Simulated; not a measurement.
# Two runs on SnO$_{2}$

System: SnO$_{2}$ (12 atoms in the cell).
Method of run 1: DFT PBEsol, scalar-relativistic, plane waves, PAW, PAW set soft_1, no spin polarisation.

The structure derives from a Materials Project entry. Text and figures count atoms from 1; the logs count them from 0 in places.

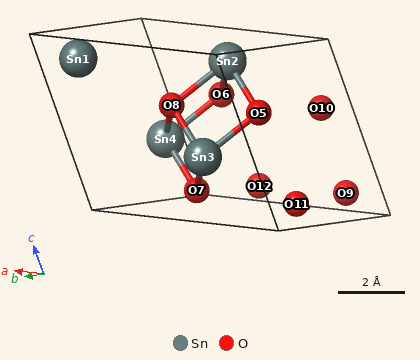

Fig. 1: The input geometry (ball-and-stick view of the cell of the calculation, seen at an oblique angle; atoms are numbered from 1 in the order of the input). An atom can appear more than once, as a periodic image. Near neighbours in the periodic cell (some may lie outside the picture): Sn has 6 O at 2.20 Å; O has 3 Sn at 2.20 Å.

### The input, run 1
```yaml
crystal:
  lattice:
    - [3.4024995751, 1.9644340456, 4.4030612835]
    - [-3.4024995751, 1.9644340456, 4.4030612835]
    - [0.0, -3.9288680912, 4.4030612835]
  atoms:
    - { symbol: Sn, position: [0.8646807174, 0.8646807174, 0.8646807174] }
    - { symbol: Sn, position: [0.3648245829, 0.3648245829, 0.8648190111] }
    - { symbol: Sn, position: [0.3648245829, 0.8648190111, 0.3648245829] }
    - { symbol: Sn, position: [0.8648190111, 0.3648245829, 0.3648245829] }
    - { symbol: O, position: [0.1235003534, 0.6233501671, 0.6233501671] }
    - { symbol: O, position: [0.6233501671, 0.1235003534, 0.6233501671] }
    - { symbol: O, position: [0.6233501671, 0.6233501671, 0.1235003534] }
    - { symbol: O, position: [0.6062113146, 0.6062113146, 0.6062113146] }
    - { symbol: O, position: [0.1234715296, 0.1234715296, 0.1234715296] }
    - { symbol: O, position: [0.1060883083, 0.1060883083, 0.6062369573] }
    - { symbol: O, position: [0.1060883083, 0.6062369573, 0.1060883083] }
    - { symbol: O, position: [0.6062369573, 0.1060883083, 0.1060883083] }
basis:
  ecutwfc: 520.0
kpoints:
  mp_grid: { grid: [6, 6, 6] }
hamiltonian:
  xc: pbesol
  pseudopotentials: { kind: paw, paw: { folder: soft_1 } }
scf:
  occupations: { method: gaussian, width: 0.05 }
output:
  forces: true
  stress: true
  eigenvalues: true
```

Command:
```bash
dft run input.yaml --threads 2 --pin off --max-ram 4096MiB --backend cpu --events-out ev --progress --plain --runs-dir out
```

Hardware: 2 threads of Arm Neoverse N1, 98 GiB of memory available, shared host.

### Output, shortened to warnings, some set-up lines, iterations and results (run 1)
```
Warning: [file] the record states the generating functional pbe (its physics header spells it `PBE`), which answers neither for hamiltonian.xc's functional nor for the pbesol family's — results may be inconsistent (PPs are generated against a specific XC)
Warning: [file] the record states the generating functional pbe (its physics header spells it `PBE`), which answers neither for hamiltonian.xc's functional nor for the pbesol family's — results may be inconsistent (PPs are generated against a specific XC)
Basis set: ecut = 520 eV, 4733 PW (Γ), exchange–correlation on 90×90×90 points (8 copies of the dense FFT grid, shifted against one another)
Symmetry: 6 space group operations
k-points: 32 of 216 (time reversal used)
Initial density: superposition of atomic densities (chi_scale 0.1, normalization cell, long waves kept (reshape's long-wave potential 0.05 eV rms))
[...]
SCF iter   1: F=—  HF=-28283.900442 eV  |F-HF|=—  |Δ(HF+E_count)|=         —  Δρ=5.39e-2  dr2=3.43e0  ethr=3.10e-3  ⟨swp⟩=5.2  Hψ=8358  notcnv=0  defer=61
SCF iter   2: F=—  HF=-28283.237499 eV  |F-HF|=—  |Δ(HF+E_count)|=   6.63e-1  Δρ=2.87e-2  dr2=1.00e0  ethr=3.10e-3  ⟨swp⟩=2.0  Hψ=2540  notcnv=0  defer=212
SCF iter   3: F=—  HF=-28283.043482 eV  |F-HF|=—  |Δ(HF+E_count)|=   1.94e-1  Δρ=4.14e-3  dr2=4.05e-2  ethr=9.64e-4  ⟨swp⟩=3.0  Hψ=3672  notcnv=0  defer=84
SCF iter   4: F=—  HF=-28283.049064 eV  |F-HF|=—  |Δ(HF+E_count)|=   5.58e-3  Δρ=2.57e-3  dr2=8.88e-3  ethr=3.90e-5  ⟨swp⟩=2.1  Hψ=2999  notcnv=0  defer=84
SCF iter   5: F=—  HF=-28283.050211 eV  |F-HF|=—  |Δ(HF+E_count)|=   1.15e-3  Δρ=7.33e-4  dr2=9.65e-4  ethr=8.54e-6  ⟨swp⟩=2.0  Hψ=2853  notcnv=0  defer=84
SCF iter   6: F=—  HF=-28283.051641 eV  |F-HF|=—  |Δ(HF+E_count)|=   1.43e-3  Δρ=1.78e-4  dr2=7.29e-5  ethr=9.28e-7  ⟨swp⟩=2.0  Hψ=2755  notcnv=0  defer=84
SCF iter   7: F=—  HF=-28283.051749 eV  |F-HF|=—  |Δ(HF+E_count)|=   1.08e-4  Δρ=2.31e-4  dr2=8.60e-5  ethr=7.01e-8  ⟨swp⟩=2.0  Hψ=2944  notcnv=0  defer=84
SCF iter   8: F=—  HF=-28283.051745 eV  |F-HF|=—  |Δ(HF+E_count)|=   4.19e-6  Δρ=2.12e-5  dr2=8.24e-7  ethr=7.01e-8  ⟨swp⟩=2.0  Hψ=2599  notcnv=0  defer=84
SCF iter   9: F=—  HF=-28283.051747 eV  |F-HF|=—  |Δ(HF+E_count)|=   2.07e-6  Δρ=2.23e-5  dr2=8.13e-7  ethr=9.62e-11  ⟨swp⟩=11.6  Hψ=10053  notcnv=0
SCF iter  10: F=—  HF=-28283.051747 eV  |F-HF|=—  |Δ(HF+E_count)|=   8.20e-8  Δρ=8.06e-6  dr2=1.03e-7  ethr=7.82e-10  ⟨swp⟩=2.0  Hψ=2540  notcnv=0
SCF iter  11: F=-28283.051747 eV  HF=-28283.051747 eV  |F-HF|=4.34e-9  |Δ(HF+E_count)|=   3.84e-9  Δρ=2.12e-6  dr2=7.13e-9  ethr=9.62e-11  ⟨swp⟩=4.4  Hψ=6257  notcnv=0
SCF 1 converged in 11 iterations: F = -28283.051747 eV  dr2 = 7.13e-9
SCF converged after 11 iterations
Free energy (F): -28283.051747 eV
Harris-Foulkes:  -28283.051747 eV  (|F-HF|=4.34e-9)
Internal energy: -28283.051747 eV  (E = F + TS)
E sigma→0 (E₀):  -28283.051747 eV
Fermi energy:    6.590796 eV
--- Per-component energies (eV) ---
  E_band       = -529.804705
  E_kinetic    = 1994.219104
  E_local      = -7628.528409  (includes V_loc(G=0)·N_el)
  E_nonlocal   = 1005.223253
  E_hartree    = 3391.210488
  E_xc         = -1052.226511
  E_vxc        = -1032.522797  (∫ρ·V_xc dr)
  E_paw        = -18446.283292  (= ΣΔE_a)
  E_vpaw       = -1650.618796  (= ΣTr[D̂ρ^β])
  E_aug_tail   = 0.001963  (compensation charges beyond the density's cutoff)
  E_ewald      = -7548.090004
  E_core_change = 1.421661  (= ΣΔE_core)
  E_smearing   = -0.000000  (= −TS)
  E_closure    = -0.000000  (closes the sum)
  Σ components = -28283.051747   (vs F -28283.051747, Δ=0.00e0)
--- Forces (eV/Å), atoms counted from 1 ---
  atom   1  Sn     0.00000000    -0.00000000     0.00405294
  atom   2  Sn    -0.00000000    -0.00105219    -0.00135231
  atom   3  Sn    -0.00091122     0.00052609    -0.00135231
  atom   4  Sn     0.00091122     0.00052609    -0.00135231
  atom   5  O     -0.00126851    -0.00073238     0.82914786
  atom   6  O      0.00126851    -0.00073238     0.82914786
  atom   7  O      0.00000000     0.00146475     0.82914786
  atom   8  O     -0.00000000     0.00000000    -0.82942041
  atom   9  O      0.00000000    -0.00000000     0.82887116
  atom  10  O     -0.00000000     0.00144771    -0.82896325
  atom  11  O      0.00125375    -0.00072385    -0.82896325
  atom  12  O     -0.00125375    -0.00072385    -0.82896325
  max |Σ_I F_I| component: 5.83e-7 eV/Å
--- Stress (GPa, compression-positive) ---
      -21.479081      -0.000000      -0.000000
       -0.000000     -21.479081      -0.000000
       -0.000000      -0.000000      -8.008992
  P = ⅓ Tr σ = -16.9891 GPa (-169.891 kbar)
```

For run 2 the input was changed thus:
```diff
-basis:
-  ecutwfc: 520.0
-  mp_grid: { grid: [6, 6, 6] }
+  mp_grid: { grid: [6, 6, 6], shift: [0.5, 0.5, 0.5] }
```

Predict how the results change.

The free energy of run 2 is 2.2 meV per atom higher, the joint effect of these numerical settings. The gap on the mesh goes from 0.63 to 0.92 eV. The SCF takes 10 iterations against 11. The irreducible k-points go from 32 to 28. The plane waves at Γ go from 4733 to 3429. On the same kind of shared host run 2 took about 0.64 times as long.

### Output, shortened to warnings, some set-up lines, iterations and results (run 2)
```
Warning: [file] the record states the generating functional pbe (its physics header spells it `PBE`), which answers neither for hamiltonian.xc's functional nor for the pbesol family's — results may be inconsistent (PPs are generated against a specific XC)
Warning: [file] the record states the generating functional pbe (its physics header spells it `PBE`), which answers neither for hamiltonian.xc's functional nor for the pbesol family's — results may be inconsistent (PPs are generated against a specific XC)
Basis set: ecut = 420 eV, 3429 PW (Γ), exchange–correlation on 80×80×80 points (8 copies of the dense FFT grid, shifted against one another)
Symmetry: 6 space group operations
k-points: 28 of 216 (time reversal used)
Initial density: superposition of atomic densities (chi_scale 0.1, normalization cell, long waves kept (reshape's long-wave potential 0.05 eV rms))
[...]
SCF iter   1: F=—  HF=-28283.881662 eV  |F-HF|=—  |Δ(HF+E_count)|=         —  Δρ=5.39e-2  dr2=3.43e0  ethr=3.10e-3  ⟨swp⟩=5.1  Hψ=7183  notcnv=0  defer=50
SCF iter   2: F=—  HF=-28283.214066 eV  |F-HF|=—  |Δ(HF+E_count)|=   6.68e-1  Δρ=2.88e-2  dr2=1.01e0  ethr=3.10e-3  ⟨swp⟩=2.0  Hψ=2226  notcnv=0  defer=182
SCF iter   3: F=—  HF=-28283.017303 eV  |F-HF|=—  |Δ(HF+E_count)|=   1.97e-1  Δρ=4.06e-3  dr2=3.95e-2  ethr=9.67e-4  ⟨swp⟩=3.0  Hψ=3220  notcnv=0  defer=70
SCF iter   4: F=—  HF=-28283.023151 eV  |F-HF|=—  |Δ(HF+E_count)|=   5.85e-3  Δρ=2.58e-3  dr2=8.96e-3  ethr=3.80e-5  ⟨swp⟩=2.2  Hψ=2632  notcnv=0  defer=70
SCF iter   5: F=—  HF=-28283.024209 eV  |F-HF|=—  |Δ(HF+E_count)|=   1.06e-3  Δρ=7.29e-4  dr2=9.57e-4  ethr=8.62e-6  ⟨swp⟩=2.0  Hψ=2454  notcnv=0  defer=70
SCF iter   6: F=—  HF=-28283.025647 eV  |F-HF|=—  |Δ(HF+E_count)|=   1.44e-3  Δρ=1.77e-4  dr2=7.19e-5  ethr=9.20e-7  ⟨swp⟩=2.0  Hψ=2420  notcnv=0  defer=70
SCF iter   7: F=—  HF=-28283.025815 eV  |F-HF|=—  |Δ(HF+E_count)|=   1.68e-4  Δρ=2.35e-4  dr2=8.88e-5  ethr=6.92e-8  ⟨swp⟩=2.0  Hψ=2576  notcnv=0  defer=70
SCF iter   8: F=—  HF=-28283.025810 eV  |F-HF|=—  |Δ(HF+E_count)|=   4.35e-6  Δρ=2.31e-5  dr2=9.70e-7  ethr=6.92e-8  ⟨swp⟩=2.0  Hψ=2246  notcnv=0  defer=70
SCF iter   9: F=—  HF=-28283.025813 eV  |F-HF|=—  |Δ(HF+E_count)|=   2.20e-6  Δρ=3.41e-5  dr2=1.91e-6  ethr=9.33e-10  ⟨swp⟩=3.0  Hψ=2795  notcnv=0  defer=70
SCF iter  10: F=-28283.025812 eV  HF=-28283.025812 eV  |F-HF|=1.90e-8  |Δ(HF+E_count)|=   2.65e-7  Δρ=5.02e-6  dr2=3.81e-8  ethr=9.62e-11  ⟨swp⟩=8.9  Hψ=7982  notcnv=0
SCF 1 converged in 10 iterations: F = -28283.025812 eV  dr2 = 3.81e-8
SCF converged after 10 iterations
Free energy (F): -28283.025812 eV
Harris-Foulkes:  -28283.025812 eV  (|F-HF|=1.90e-8)
Internal energy: -28283.025812 eV  (E = F + TS)
E sigma→0 (E₀):  -28283.025812 eV
Fermi energy:    6.717603 eV
--- Per-component energies (eV) ---
  E_band       = -529.803857
  E_kinetic    = 1995.147181
  E_local      = -7628.610413  (includes V_loc(G=0)·N_el)
  E_nonlocal   = 1004.386152
  E_hartree    = 3391.208672
  E_xc         = -1052.466273
  E_vxc        = -1032.839161  (∫ρ·V_xc dr)
  E_paw        = -18446.029497  (= ΣΔE_a)
  E_vpaw       = -1650.306905  (= ΣTr[D̂ρ^β])
  E_aug_tail   = 0.006708  (compensation charges beyond the density's cutoff)
  E_ewald      = -7548.090004
  E_core_change = 1.421661  (= ΣΔE_core)
  E_smearing   = -0.000000  (= −TS)
  E_closure    = -0.000000  (closes the sum)
  Σ components = -28283.025812   (vs F -28283.025812, Δ=0.00e0)
--- Forces (eV/Å), atoms counted from 1 ---
  atom   1  Sn     0.00000000    -0.00000000     0.00403206
  atom   2  Sn    -0.00000000    -0.00106800    -0.00137934
  atom   3  Sn    -0.00092491     0.00053400    -0.00137934
  atom   4  Sn     0.00092491     0.00053400    -0.00137934
  atom   5  O     -0.00129637    -0.00074846     0.82896513
  atom   6  O      0.00129637    -0.00074846     0.82896513
  atom   7  O      0.00000000     0.00149692     0.82896513
  atom   8  O     -0.00000000     0.00000000    -0.82914855
  atom   9  O      0.00000000     0.00000000     0.82861240
  atom  10  O     -0.00000000     0.00142244    -0.82874827
  atom  11  O      0.00123187    -0.00071122    -0.82874827
  atom  12  O     -0.00123187    -0.00071122    -0.82874827
  max |Σ_I F_I| component: 8.50e-6 eV/Å
--- Stress (GPa, compression-positive) ---
      -21.477873      -0.000000      -0.000000
       -0.000000     -21.477873      -0.000000
       -0.000000      -0.000000      -8.013356
  P = ⅓ Tr σ = -16.9897 GPa (-169.897 kbar)
```

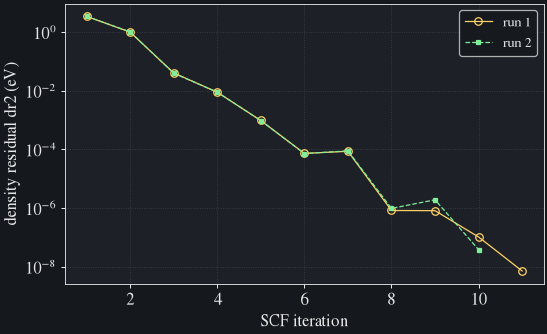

Fig. 2: Convergence of the two runs: density residual dr2 against the SCF iteration. Run 1 takes 11 iterations in all, and run 2 takes 10.

### The two runs side by side

| quantity | run 1 | run 2 |
| --- | --- | --- |
| outcome | converged | converged |
| free energy per atom (eV) | −2356.9210 | −2356.9188 |
| gap on the mesh (eV) | 0.63 | 0.92 |
| pressure (GPa) | −16.99 | −16.99 |
| largest force (eV/Å) | 0.829 | 0.829 |
| SCF iterations | 11 | 10 |
| irreducible k-points | 32 | 28 |
| plane waves at Γ | 4733 | 3429 |
| wall time (shared host) | 53 s | 34 s |

For both runs: Warnings: the PAW datasets were made with another functional.
